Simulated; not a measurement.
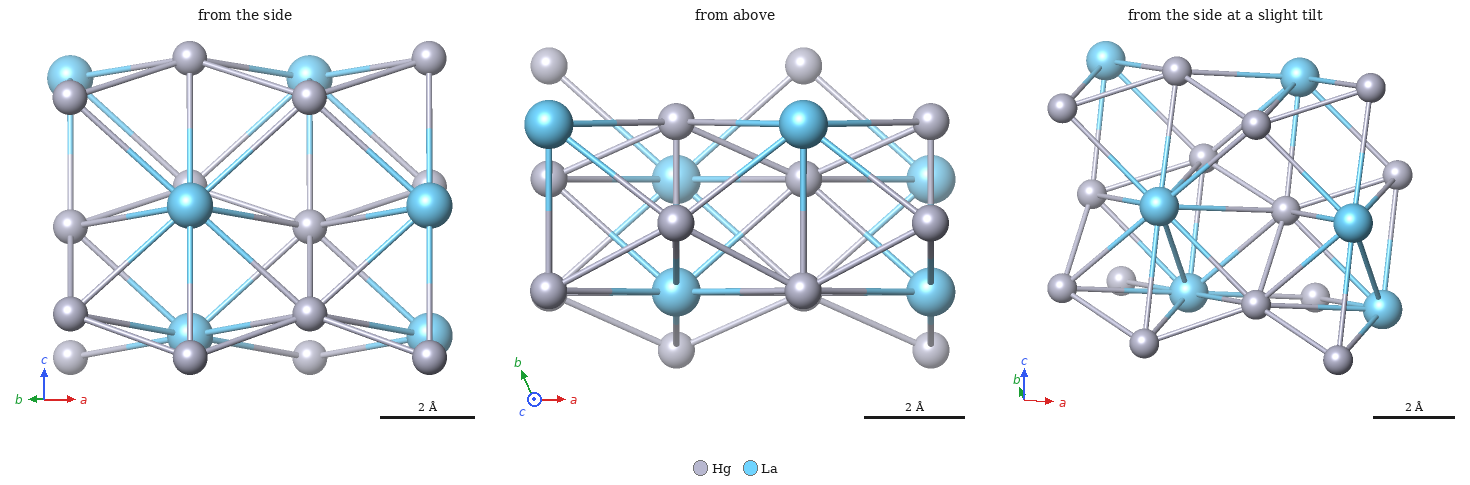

A ball-and-stick picture of a periodic slab, seen from the side, from above and from the side at a slight tilt. The surface normal points up in side views; the vacuum is left out. 2×1 cells are drawn in the plane, with atoms at the edges repeated.

The cell holds 3 La, 6 Hg. The slab was cut from bulk LaHg2 (P6/mmm).

**What is the thickness of the slab?**

About 6 Å from the lowest to the highest atom.

**Name the surface by its Miller indices.**

(1 0 1).

The numbers come from DFT PBE, scalar-relativistic, plane waves, PAW, using a basis cut at 420 eV, a 6×5×1 sampling of the Brillouin zone, Gaussian smearing of 0.1 eV, no spin polarisation.

**How much energy takes an electron from the Fermi level to the vacuum on each side?**

3.37 eV at the top and 3.40 eV at the bottom.

Provenance: a structure based on an entry of the Crystallography Open Database, from which, or from its relaxed cell, a slab was cut. The atoms were relaxed in a fixed cell with DFT PBE, scalar-relativistic, plane waves, PAW, but for four held in place.

Cost: the PBE relaxation behind this (9 atoms in its input) took 2 min (wall time) on 4 threads of Arm Neoverse V2, with a peak memory of 1.9 GiB. Launch command: `dft run input.yaml --threads 4 --pin off --max-ram 10240MiB --backend cpu --events-out ev --progress --plain --runs-dir out`. The host was shared, so the time is rough. The program was a development build.
